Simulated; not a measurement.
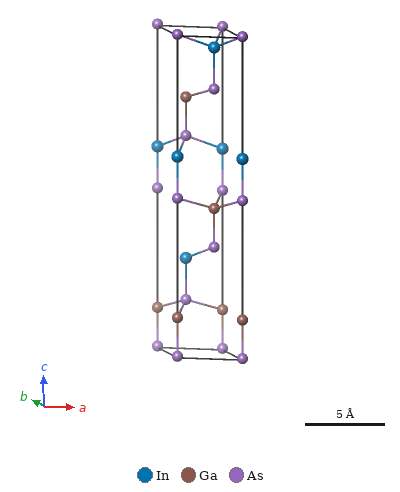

Fig. 1: The structure as given in the input (ball-and-stick view of the cell 3 times as large as that of the calculation, set on its symmetry axes, seen slightly off an axis).

**Geometry relaxation, with input and output: InGaAs2 (part 1 of 2)**

The run: geometry relaxation of InGaAs2 (4 atoms in the cell). Method and program: DFT r2SCAN, scalar-relativistic, plane waves, PAW, no spin polarisation.

The structure derives from a Materials Project entry.

**Log**
```
basis.fft_grid_basis auto: the FFT boxes are laid along the combinations [[1, -1, 0], [0, 1, 0], [0, -1, 1]] of the cell's own vectors, 4.229, 7.320 and 4.229 Å long. The dense box has 32×54×32 points. Along the cell's own vectors, as sized, it would have 54×54×54, 2.85 times as many. Of the 6 symmetry operations that the crystal satisfies within crystal.symmetry.tolerance (time reversal apart; of a slab, those that keep its plane) the dense box along the cell's own vectors carries 6, and the one as laid loses 4 of those. basis.fft_grid_basis: typed keeps the cell's own vectors: state it where this run's energies or levels are differenced outside the engine with another run's, or held beside a run that keeps those vectors. Those combinations have planes normal to reciprocal vector 3, as the cell's own vectors have. Each planar average written beside output.write_density, output.write_potential has a row for each plane of the box: 32. The volumetric files lie along those combinations, not along the cell's own vectors: a cube or XSF file states them, and fields.json those of NumPy files.
Engine: dft, x86_64-unknown-linux-gnu
Pseudopotentials: kind: paw
Pseudopotential: In, paw, valence charge 13, recommended cutoff 500 eV (meta_gga), In.paw
Pseudopotential: Ga, paw, valence charge 13, recommended cutoff 500 eV (meta_gga), Ga.paw
Pseudopotential: As, paw, valence charge 15, recommended cutoff 500 eV (meta_gga), As.paw
Functional definition: r2SCAN
  parameter k0 = 0.174
  parameter k1 = 0.065
  parameter a1 = 4.9479
  exchange = r2scan_x(k0 = k0, k1 = k1, a1 = a1)
  correlation = r2scan_c
Crystal: 4 atoms, lattice volume = 106.869 Å³
Basis set: ecut = 500 eV, 2743 PW (Γ), FFT grids on a1−a2, a2, −a2+a3, exchange–correlation on 128×216×128 points (64 copies of the dense FFT grid, shifted against one another)
Bands: 34, of which v1, the nominal top of the filled ones, is band 28 counted from 1 (27 counted from 0)
Symmetry: 6 space group operations
Space group: R3m (ITA 160), of the structure as read, at distance tolerance 4.7e-5 Å
k-points: 189 of 1728 (time reversal used)
Non-local potential: In, projectors of the file, l = 0: 2, l = 1: 2, l = 2: 2, l = 3: 2
Non-local potential: Ga, projectors of the file, l = 0: 2, l = 1: 2, l = 2: 3, l = 3: 1
Non-local potential: As, projectors of the file, l = 0: 2, l = 1: 2, l = 2: 3, l = 3: 1
PAW form: soft (Blöchl's): semilocal exchange-correlation on the pseudo side does not see the compensation charge
PAW frozen core: In, regenerated for the run's functional (the file was generated under x = pbe(κ = 0.804, μ = 0.2195149727645171), c = pbe(β = 0.06672455060314922))
PAW frozen core: Ga, regenerated for the run's functional (the file was generated under x = pbe(κ = 0.804, μ = 0.2195149727645171), c = pbe(β = 0.06672455060314922))
PAW frozen core: As, regenerated for the run's functional (the file was generated under x = pbe(κ = 0.804, μ = 0.2195149727645171), c = pbe(β = 0.06672455060314922))
PAW one-centre angular grid: In, 590 points (default); XC on 289 of its mesh's 2783 points in the sphere
PAW one-centre angular grid: Ga, 590 points (default); XC on 160 Gauss nodes
PAW one-centre angular grid: As, 590 points (default); XC on 160 Gauss nodes
Initial density: superposition of atomic densities (neutral atoms: chi_scale 0, normalization atom), corrected by the library's trained network
Initial wavefunctions: pseudopotential atomic-orbital guess
Functional: x = r2scan, c = r2scan; τ floored in thin density (d = 2e-4 eV/Å³)
SCF iter   1: F=—  HF=-19132.757362 eV  |F-HF|=—  |Δ(HF+E_count)|=         —  Δρ=6.92e-3  dr2=2.81e-2  dr2_τ=1.09e-2  ethr=1.77e-3  ⟨swp⟩=6.0  Hψ=26244  notcnv=0
preconditioner: auto → Resta (q_TF=auto, 2.450 Å⁻¹)  ε∞=3.1  [insulator: Δε(μ)=0.342 eV  Ē_g=14.847 eV  σ=0.100 eV  W_gap=0.85  n_scr=28 (ndim 8)  ℏωp=21.6 eV  f_vac=0.113  D(μ)=0.03/eV (n_scr^D=0)  ε∞_Penn≈3.1]
SCF iter   2: F=—  HF=-19132.766363 eV  |F-HF|=—  |Δ(HF+E_count)|=   9.00e-3  Δρ=2.25e-3  dr2=4.47e-3  dr2_τ=1.17e-4  ethr=5.02e-5  ⟨swp⟩=2.0  Hψ=14076  notcnv=0  defer=287
SCF iter   3: F=—  HF=-19132.766152 eV  |F-HF|=—  |Δ(HF+E_count)|=   2.11e-4  Δρ=1.44e-3  dr2=1.46e-3  dr2_τ=1.78e-5  ethr=7.98e-6  ⟨swp⟩=2.2  Hψ=9386  notcnv=0  defer=287
SCF iter   4: F=—  HF=-19132.766265 eV  |F-HF|=—  |Δ(HF+E_count)|=   1.12e-4  Δρ=2.71e-4  dr2=1.04e-4  dr2_τ=1.58e-6  ethr=2.61e-6  ⟨swp⟩=2.0  Hψ=9524  notcnv=0  defer=287
SCF iter   5: F=—  HF=-19132.766288 eV  |F-HF|=—  |Δ(HF+E_count)|=   2.30e-5  Δρ=8.65e-5  dr2=1.21e-5  dr2_τ=1.72e-7  ethr=1.86e-7  ⟨swp⟩=2.0  Hψ=11432  notcnv=0  defer=287
SCF iter   6: F=—  HF=-19132.766290 eV  |F-HF|=—  |Δ(HF+E_count)|=   2.27e-6  Δρ=4.04e-5  dr2=2.32e-6  dr2_τ=3.39e-8  ethr=2.17e-8  ⟨swp⟩=2.0  Hψ=11432  notcnv=0  defer=287
SCF iter   7: F=-19132.766291 eV  HF=-19132.766291 eV  |F-HF|=5.08e-8  |Δ(HF+E_count)|=   1.19e-6  Δρ=8.06e-6  dr2=9.17e-8  dr2_τ=1.78e-9  ethr=1.79e-10  ⟨swp⟩=11.9  Hψ=47081  notcnv=0
SCF 1 converged in 7 iterations: F = -19132.766291 eV  dr2 = 9.17e-8
  greatest PAW one-centre occupation: 0.999 electrons in one spin orbital (limit 2), on the As atom at site 3 (counted from 0), in its partial waves of l = 2
relax step   1: F+E_penalty+E_count = -19132.76629111 eV  Δ(F+E_penalty+E_count) = +0.000e0 eV  max|allowed force component| = 6.990e-2 eV/Å  Δτ_max = 0.0000 Å  P = -2.375 GPa  Ω = 106.869 Å³  (7 SCF iters, dr2 threshold 1.00e-7 eV, accepted)
Crystal: 4 atoms, lattice volume = 101.377 Å³
Basis set: ecut = 500 eV, 2539 PW (Γ), FFT grids on a1−a2, a2, −a2+a3, exchange–correlation on 128×216×128 points (64 copies of the dense FFT grid, shifted against one another)
Initial density: handed on by an earlier stage of this run
Initial wavefunctions: those handed on with the density
iter 1 solved again at ethr=8.23e-6 eV; its pass at ethr=3.10e-3 eV (dr2=4.61e-3 eV) is discarded
SCF iter   1: F=—  HF=-19132.727657 eV  |F-HF|=—  |Δ(HF+E_count)|=         —  Δρ=1.70e-3  dr2=4.50e-3  dr2_τ=2.33e-2  ethr=8.23e-6  ⟨swp⟩=2.0  Hψ=32191  notcnv=0
preconditioner: auto → Kerker (q_TF=auto, 2.471 Å⁻¹)  [metal: Δε(μ)=0.104 eV  Ē_g=14.996 eV  σ=0.100 eV  W_gap=0.46  n_scr=28 (ndim 8)  ℏωp=22.1 eV  f_vac=0.080  D(μ)=0.02/eV (n_scr^D=0)]
SCF iter   2: F=—  HF=-19132.797199 eV  |F-HF|=—  |Δ(HF+E_count)|=   6.95e-2  Δρ=1.56e-3  dr2=3.76e-3  dr2_τ=2.22e-5  ethr=8.04e-6  ⟨swp⟩=2.3  Hψ=11018  notcnv=0
preconditioner: auto → Resta (q_TF=auto, 2.471 Å⁻¹)  ε∞=3.2  [insulator: Δε(μ)=0.177 eV  Ē_g=14.981 eV  σ=0.100 eV  W_gap=0.75  n_scr=28 (ndim 8)  ℏωp=22.1 eV  f_vac=0.081  D(μ)=0.01/eV (n_scr^D=0)  ε∞_Penn≈3.2]
SCF iter   3: F=—  HF=-19132.796887 eV  |F-HF|=—  |Δ(HF+E_count)|=   3.12e-4  Δρ=6.81e-4  dr2=6.71e-4  dr2_τ=6.42e-6  ethr=6.71e-6  ⟨swp⟩=2.0  Hψ=7673  notcnv=0
SCF iter   4: F=—  HF=-19132.796989 eV  |F-HF|=—  |Δ(HF+E_count)|=   1.02e-4  Δρ=2.50e-4  dr2=4.54e-5  dr2_τ=1.36e-6  ethr=1.20e-6  ⟨swp⟩=2.0  Hψ=11719  notcnv=0
SCF iter   5: F=—  HF=-19132.796945 eV  |F-HF|=—  |Δ(HF+E_count)|=   4.38e-5  Δρ=1.37e-4  dr2=2.51e-5  dr2_τ=2.35e-7  ethr=8.11e-8  ⟨swp⟩=2.0  Hψ=11719  notcnv=0
SCF iter   6: F=—  HF=-19132.796944 eV  |F-HF|=—  |Δ(HF+E_count)|=   1.17e-6  Δρ=8.70e-5  dr2=1.03e-5  dr2_τ=6.04e-8  ethr=4.49e-8  ⟨swp⟩=2.0  Hψ=8404  notcnv=0
SCF iter   7: F=—  HF=-19132.796943 eV  |F-HF|=—  |Δ(HF+E_count)|=   8.22e-7  Δρ=5.15e-5  dr2=3.88e-6  dr2_τ=1.81e-8  ethr=1.84e-8  ⟨swp⟩=2.1  Hψ=9829  notcnv=0
SCF iter   8: F=—  HF=-19132.796943 eV  |F-HF|=—  |Δ(HF+E_count)|=   2.96e-7  Δρ=2.33e-5  dr2=8.04e-7  dr2_τ=5.19e-9  ethr=6.93e-9  ⟨swp⟩=2.6  Hψ=9773  notcnv=0
SCF iter   9: F=-19132.796943 eV  HF=-19132.796943 eV  |F-HF|=2.78e-8  |Δ(HF+E_count)|=   5.66e-8  Δρ=6.14e-6  dr2=6.16e-8  dr2_τ=3.17e-10  ethr=7.14e-10  ⟨swp⟩=9.1  Hψ=42922  notcnv=0
SCF 2 converged in 9 iterations: F = -19132.796943 eV  dr2 = 6.16e-8
  Residual-converged pass: ⟨swp⟩=1.0  Hψ=7184  notcnv=0  max |occ|·‖R‖ = 7.0e-9 eV (tolerance 1.0e-8 eV)  dr2=6.16e-8  dr2_τ=3.17e-10  dr2_onsite=7.73e-9  max |Δocc| = 5.6e-11
relax step   2: F+E_penalty+E_count = -19132.79694297 eV  Δ(F+E_penalty+E_count) = -3.065e-2 eV  max|allowed force component| = 1.835e-1 eV/Å  Δτ_max = 0.0122 Å  P = +0.737 GPa  Ω = 101.377 Å³  energy of the carried Pulay correction = +8.538e-4 eV  (9 SCF iters, dr2 threshold 4.00e-7 eV, accepted)
Crystal: 4 atoms, lattice volume = 102.509 Å³
Basis set: ecut = 500 eV, 2611 PW (Γ), FFT grids on a1−a2, a2, −a2+a3, exchange–correlation on 128×216×128 points (64 copies of the dense FFT grid, shifted against one another)
iter 1 solved again at ethr=1.13e-6 eV; its pass at ethr=3.10e-3 eV (dr2=6.30e-4 eV) is discarded
SCF iter   1: F=—  HF=-19132.796522 eV  |F-HF|=—  |Δ(HF+E_count)|=         —  Δρ=7.94e-4  dr2=5.80e-4  dr2_τ=2.29e-3  ethr=1.13e-6  ⟨swp⟩=2.0  Hψ=30977  notcnv=0
preconditioner: auto → Resta (q_TF=auto, 2.467 Å⁻¹)  ε∞=3.2  [insulator: Δε(μ)=0.129 eV  Ē_g=14.918 eV  σ=0.100 eV  W_gap=0.57  n_scr=28 (ndim 8)  ℏωp=22.0 eV  f_vac=0.097  D(μ)=0.02/eV (n_scr^D=0)  ε∞_Penn≈3.2]
SCF iter   2: F=—  HF=-19132.801173 eV  |F-HF|=—  |Δ(HF+E_count)|=   4.65e-3  Δρ=5.11e-4  dr2=2.65e-4  dr2_τ=3.48e-6  ethr=1.04e-6  ⟨swp⟩=2.0  Hψ=8886  notcnv=0
SCF iter   3: F=—  HF=-19132.801172 eV  |F-HF|=—  |Δ(HF+E_count)|=   8.76e-7  Δρ=2.24e-4  dr2=4.69e-5  dr2_τ=5.37e-7  ethr=4.72e-7  ⟨swp⟩=2.0  Hψ=7674  notcnv=0
SCF iter   4: F=—  HF=-19132.801186 eV  |F-HF|=—  |Δ(HF+E_count)|=   1.35e-5  Δρ=5.59e-5  dr2=2.20e-6  dr2_τ=9.47e-8  ethr=8.38e-8  ⟨swp⟩=2.0  Hψ=11719  notcnv=0
SCF iter   5: F=—  HF=-19132.801184 eV  |F-HF|=—  |Δ(HF+E_count)|=   1.11e-6  Δρ=2.82e-5  dr2=1.08e-6  dr2_τ=1.22e-8  ethr=7.14e-10  ⟨swp⟩=11.0  Hψ=57763  notcnv=0
SCF iter   6: F=-19132.801184 eV  HF=-19132.801184 eV  |F-HF|=1.25e-7  |Δ(HF+E_count)|=   4.21e-8  Δρ=1.18e-5  dr2=2.18e-7  dr2_τ=1.56e-9  ethr=7.14e-10  ⟨swp⟩=7.0  Hψ=42311  notcnv=0
SCF 3 converged in 6 iterations: F = -19132.801184 eV  dr2 = 2.18e-7
relax step   3: F+E_penalty+E_count = -19132.80118427 eV  Δ(F+E_penalty+E_count) = -4.241e-3 eV  max|allowed force component| = 6.217e-2 eV/Å  Δτ_max = 0.0192 Å  P = -0.036 GPa  Ω = 102.509 Å³  energy of the carried Pulay correction = +6.742e-4 eV  (6 SCF iters, dr2 threshold 4.00e-7 eV, accepted)
Crystal: 4 atoms, lattice volume = 102.519 Å³
iter 1 solved again at ethr=1.87e-7 eV; its pass at ethr=3.10e-3 eV (dr2=1.05e-4 eV) is discarded
SCF iter   1: F=—  HF=-19132.801299 eV  |F-HF|=—  |Δ(HF+E_count)|=         —  Δρ=3.01e-4  dr2=1.02e-4  dr2_τ=1.66e-4  ethr=1.87e-7  ⟨swp⟩=2.2  Hψ=25970  notcnv=0
preconditioner: auto → Resta (q_TF=auto, 2.467 Å⁻¹)  ε∞=3.2  [insulator: Δε(μ)=0.114 eV  Ē_g=14.923 eV  σ=0.100 eV  W_gap=0.50  n_scr=28 (ndim 8)  ℏωp=22.0 eV  f_vac=0.093  D(μ)=0.02/eV (n_scr^D=0)  ε∞_Penn≈3.2]
SCF iter   2: F=—  HF=-19132.801459 eV  |F-HF|=—  |Δ(HF+E_count)|=   1.60e-4  Δρ=1.81e-4  dr2=2.49e-5  dr2_τ=2.15e-7  ethr=1.83e-7  ⟨swp⟩=2.0  Hψ=7939  notcnv=0
SCF iter   3: F=—  HF=-19132.801459 eV  |F-HF|=—  |Δ(HF+E_count)|=   5.45e-8  Δρ=6.44e-5  dr2=3.80e-6  dr2_τ=7.58e-8  ethr=4.44e-8  ⟨swp⟩=2.7  Hψ=10454  notcnv=0
SCF iter   4: F=—  HF=-19132.801460 eV  |F-HF|=—  |Δ(HF+E_count)|=   5.54e-7  Δρ=1.21e-5  dr2=1.81e-7  dr2_τ=4.34e-9  ethr=4.31e-10  ⟨swp⟩=8.0  Hψ=47604  notcnv=0
SCF iter   5: F=-19132.801460 eV  HF=-19132.801460 eV  |F-HF|=1.03e-8  |Δ(HF+E_count)|=   6.28e-8  Δρ=5.92e-6  dr2=3.92e-8  dr2_τ=8.17e-10  ethr=3.23e-10  ⟨swp⟩=8.8  Hψ=46842  notcnv=0
SCF 4 converged in 5 iterations: F = -19132.801460 eV  dr2 = 3.92e-8
  Residual-converged pass: ⟨swp⟩=1.0  Hψ=7183  notcnv=0  max |occ|·‖R‖ = 7.1e-9 eV (tolerance 1.0e-8 eV)  dr2=3.92e-8  dr2_τ=8.17e-10  dr2_onsite=1.10e-8  max |Δocc| = 4.4e-12
relax step   4: F+E_penalty+E_count = -19132.80145972 eV  Δ(F+E_penalty+E_count) = -2.754e-4 eV  max|allowed force component| = 5.366e-3 eV/Å  Δτ_max = 0.0059 Å  P = -0.021 GPa  Ω = 102.519 Å³  energy of the carried Pulay correction = +6.726e-4 eV  (5 SCF iters, dr2 threshold 2.42e-7 eV, accepted)
Crystal: 4 atoms, lattice volume = 102.479 Å³
iter 1 solved again at ethr=7.65e-9 eV; its pass at ethr=3.10e-3 eV (dr2=4.29e-6 eV) is discarded
SCF iter   1: F=—  HF=-19132.801460 eV  |F-HF|=—  |Δ(HF+E_count)|=         —  Δρ=5.87e-5  dr2=4.12e-6  dr2_τ=9.89e-6  ethr=7.65e-9  ⟨swp⟩=2.0  Hψ=29781  notcnv=0
preconditioner: auto → Resta (q_TF=auto, 2.467 Å⁻¹)  ε∞=3.2  [insulator: Δε(μ)=0.116 eV  Ē_g=14.925 eV  σ=0.100 eV  W_gap=0.51  n_scr=28 (ndim 8)  ℏωp=22.0 eV  f_vac=0.093  D(μ)=0.02/eV (n_scr^D=0)  ε∞_Penn≈3.2]
SCF iter   2: F=—  HF=-19132.801473 eV  |F-HF|=—  |Δ(HF+E_count)|=   1.27e-5  Δρ=3.22e-5  dr2=8.14e-7  dr2_τ=2.01e-8  ethr=7.35e-9  ⟨swp⟩=2.0  Hψ=9232  notcnv=0
SCF iter   3: F=—  HF=-19132.801473 eV  |F-HF|=—  |Δ(HF+E_count)|=   3.35e-8  Δρ=1.71e-5  dr2=2.47e-7  dr2_τ=2.09e-9  ethr=1.45e-9  ⟨swp⟩=1.5  Hψ=6633  notcnv=0
SCF iter   4: F=—  HF=-19132.801473 eV  |F-HF|=—  |Δ(HF+E_count)|=   1.07e-8  Δρ=2.39e-6  dr2=7.17e-9  dr2_τ=1.30e-10  ethr=4.41e-10  ⟨swp⟩=2.7  Hψ=11466  notcnv=0
SCF iter   5: F=-19132.801473 eV  HF=-19132.801473 eV  |F-HF|=4.00e-11  |Δ(HF+E_count)|=   3.79e-9  Δρ=1.17e-6  dr2=1.55e-9  dr2_τ=3.13e-11  ethr=3.21e-12  ⟨swp⟩=7.1  Hψ=34871  notcnv=0
SCF 5 converged in 5 iterations: F = -19132.801473 eV  dr2 = 1.55e-9
relax step   5: F+E_penalty+E_count = -19132.80147267 eV  Δ(F+E_penalty+E_count) = -1.295e-5 eV  max|allowed force component| = 2.186e-4 eV/Å  Δτ_max = 0.0006 Å  P = +0.001 GPa  Ω = 102.479 Å³  energy of the carried Pulay correction = +6.789e-4 eV  (5 SCF iters, dr2 threshold 1.80e-9 eV, accepted)
Initial wavefunctions: pseudopotential atomic-orbital guess (no wavefunctions were taken with the density)
iter 1 solved again at ethr=1.05e-7 eV; its pass at ethr=3.10e-3 eV (dr2=5.89e-5 eV) is discarded
SCF iter   1: F=—  HF=-19132.800867 eV  |F-HF|=—  |Δ(HF+E_count)|=         —  Δρ=3.75e-5  dr2=4.14e-7  dr2_τ=4.93e-7  ethr=1.05e-7  ⟨swp⟩=2.5  Hψ=40068  notcnv=0
SCF iter   2: F=—  HF=-19132.800866 eV  |F-HF|=—  |Δ(HF+E_count)|=   5.22e-7  Δρ=2.50e-5  dr2=2.61e-7  dr2_τ=1.34e-8  ethr=7.38e-10  ⟨swp⟩=2.2  Hψ=11079  notcnv=0
SCF iter   3: F=—  HF=-19132.800867 eV  |F-HF|=—  |Δ(HF+E_count)|=   1.23e-7  Δρ=3.96e-6  dr2=9.82e-9  dr2_τ=1.12e-9  ethr=4.66e-10  ⟨swp⟩=2.0  Hψ=9771  notcnv=0
SCF iter   4: F=—  HF=-19132.800867 eV  |F-HF|=—  |Δ(HF+E_count)|=   1.59e-8  Δρ=1.53e-6  dr2=1.38e-9  dr2_τ=2.41e-11  ethr=1.75e-11  ⟨swp⟩=2.0  Hψ=9829  notcnv=0
SCF iter   5: F=—  HF=-19132.800867 eV  |F-HF|=—  |Δ(HF+E_count)|=  1.09e-10  Δρ=3.07e-7  dr2=5.86e-11  dr2_τ=2.53e-12  ethr=2.46e-12  ⟨swp⟩=2.0  Hψ=9694  notcnv=0
SCF iter   6: F=-19132.800867 eV  HF=-19132.800867 eV  |F-HF|=3.64e-12  |Δ(HF+E_count)|=  1.96e-10  Δρ=1.17e-7  dr2=5.41e-12  dr2_τ=3.89e-13  ethr=1.00e-12  ⟨swp⟩=6.0  Hψ=29346  notcnv=0
SCF 6 converged in 6 iterations: F = -19132.800867 eV  dr2 = 5.41e-12
relax step   6: F+E_penalty+E_count = -19132.80086658 eV  Δ(F+E_penalty+E_count) = +6.061e-4 eV  max|allowed force component| = 2.444e-4 eV/Å  Δτ_max = 0.0000 Å  P = -0.005 GPa  Ω = 102.479 Å³  stress off target by 5.68e-3 GPa  SCF on the basis re-selected at this cell (its energy is not comparable with the rows above)  (6 SCF iters)
```

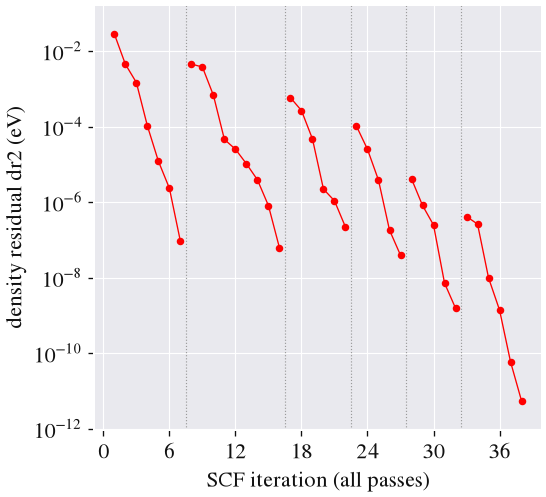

Fig. 2: Convergence of the self-consistent field: density residual dr2 against the SCF iteration. The dotted lines part the SCF passes of the relaxation: geometry steps, rejected trials and re-solves on a re-selected basis. The 6 passes take 5 to 9 iterations each, 38 in all.
